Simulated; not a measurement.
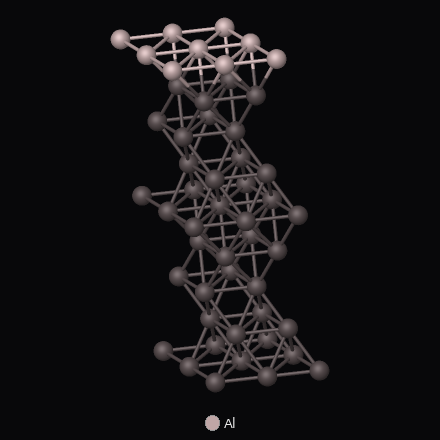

The system is H on an Al(001) slab cut from the P6_3/mmc phase, its upper half relaxed before the scan (36 atoms of substrate and one adsorbate in a 2 × 2 cell); the picture shows it without the atoms that are moved over the map. H is moved over the surface cell at a fixed height above a rigid substrate; the origin of the map has the adsorbate above Al33; the height is held at 3.30 Å. Places are given modulo a cell vector. The map is drawn in real space over the plane of the surface. Grid: 6 × 6 points; 10 points were computed and 26 follow by symmetry. Places are given in fractions of the 1 × 1 surface cell. All energies are given in meV relative to the lowest grid point. The runs have no spin polarisation, so an open-shell adsorbate far from the surface lies too high. At a fixed height the lowest place need not be the adsorption site. These are results of DFT PBE+D3(BJ), scalar-relativistic, plane waves, PAW, not measurements. Settings: cutoff 420 eV, k-mesh 6×6×1, gaussian smearing 0.1 eV, no spin polarisation.

Range: position of H37 along the first surface vector from 0.000 to 0.833; position of H37 along the second surface vector from 0.000 to 0.833.

What landscape does the calculation give?

Answer. The lowest grid point is at the top site over a surface Al atom, (0/6, 0/6) of the cell vectors. It is the only kind of minimum in the scanned range. The highest grid point, a threefold hollow over a second-layer Al atom, (4/6, 2/6) of the cell vectors, lies 47.2 meV above the lowest. On the interpolated surface the easiest way out of the lowest well to its copy in the next cell or period passes a barrier of about 41 meV. At the lowest point the adsorbate has 1 Al at 3.30 Å as nearest neighbours, at the highest 3 Al at 3.68 Å.

| second ↓, first → | 0/6 | 1/6 | 2/6 | 3/6 | 4/6 | 5/6 |
| --- | --- | --- | --- | --- | --- | --- |
| 5/6 | 10.1 | 25.0 | 40.1 | 40.1 | 25.0 | 10.1 |
| 4/6 | 30.5 | 40.1 | 44.9 | 40.1 | 30.5 | 25.7 |
| 3/6 | 40.8 | 40.1 | 40.1 | 40.8 | 41.6 | 41.6 |
| 2/6 | 30.5 | 25.0 | 30.5 | 41.6 | 47.2 | 41.6 |
| 1/6 | 10.1 | 10.1 | 25.7 | 41.6 | 41.6 | 25.7 |
| 0/6 | 0.0 | 10.1 | 30.5 | 40.8 | 30.5 | 10.1 |

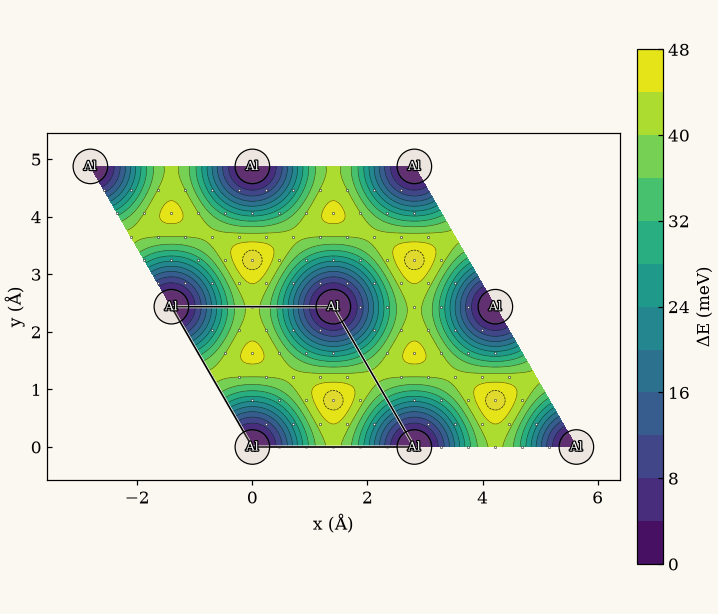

In the figure: filled contours, dots at the grid points, labelled circles for the atoms of the top layer and small ones for the second layer, the outline of one cell of the 2 × 2 shown. Between grid points the surface is interpolated.

Time for the 10 points that were run: 11 min on 2 threads of Intel(R) Xeon(R) Platinum 8488C (Sapphire Rapids), with other jobs on the host.

PAW datasets: the set soft_1.
